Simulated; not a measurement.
CaF2

Input

```
crystal:
  lattice:
    - [3.749573, 0.0, 0.0]
    - [0.0, 3.749573, 0.0]
    - [0.0, 0.0, 3.022894]
  atoms:
    - { symbol: Ca, position: [0.0, 0.0, 0.5] }
    - { symbol: F, position: [0.5, 0.0, 0.0] }
    - { symbol: F, position: [0.0, 0.5, 0.0] }
hamiltonian:
  xc: r2scan50
  pseudopotentials: { kind: paw }
kpoints:
  mp_grid: { grid: [4, 4, 5] }
  band_path:
    path:
      - [[0.0, 0.0, 0.0], [0.0, 0.5, 0.0], [0.5, 0.5, 0.0], [0.0, 0.0, 0.0], [0.0, 0.0, 0.5], [0.0, 0.5, 0.5], [0.5, 0.5, 0.5], [0.0, 0.0, 0.5]]
      - [[0.0, 0.5, 0.0], [0.0, 0.5, 0.5]]
      - [[0.5, 0.5, 0.0], [0.5, 0.5, 0.5]]
    npoints: 4
scf:
  occupations: { method: fermi_dirac, width: 0.05 }
  n_extra_bands: 7
output:
  forces: true
  stress: true
  eigenvalues: true
  fatbands: false
  write_density: true
  write_potential: true
  elf: true
  volumetric_format: npy
```

Below, planes, directions and counts refer to the conventional cell (a = 3.75 Å, b = 3.75 Å, c = 3.02 Å, α = 90.00°, β = 90.00°, γ = 90.00°).

Space group P4/mmm; a cell that goes back to a database of computed crystals (as listed there, or changed since), not necessarily the ambient phase; computed pressure about −5 GPa in this cell.

The calculation used an electronic-structure code, Kohn-Sham DFT of a periodic cell, r2SCAN50, built-in PAW.

**What can the converged valence pseudo-density and electron localisation function tell about the bonding?**

Ca–F (2.41 Å): ρ is about 0.2 e/Å³ halfway; the ELF is about 0.05 at the midpoint; an ionic contact with no shared pair.

**Does the calculation give a band gap?**

It is gapped, with a Kohn–Sham gap of 11.5 eV at the computed k-points (the band edges may lie off the mesh, which would make the gap smaller).

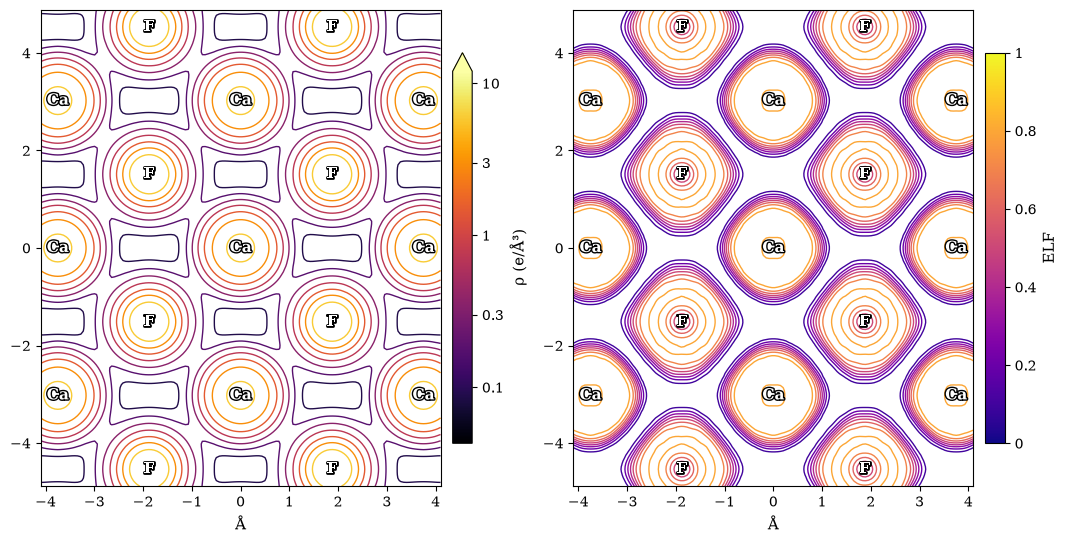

Computed valence pseudo-density and electron localisation function on the (010) plane of the conventional cell, in this order. 

In a PAW calculation such maps are meaningful between the atoms, not at the nuclei.

The r2SCAN50 band structure behind this (3 atoms in its input) took 17 s of wall time on one NVIDIA H100 GPU, with 2 threads of AMD EPYC 7R13 (Zen 3). The host was shared, and the program was a development build.
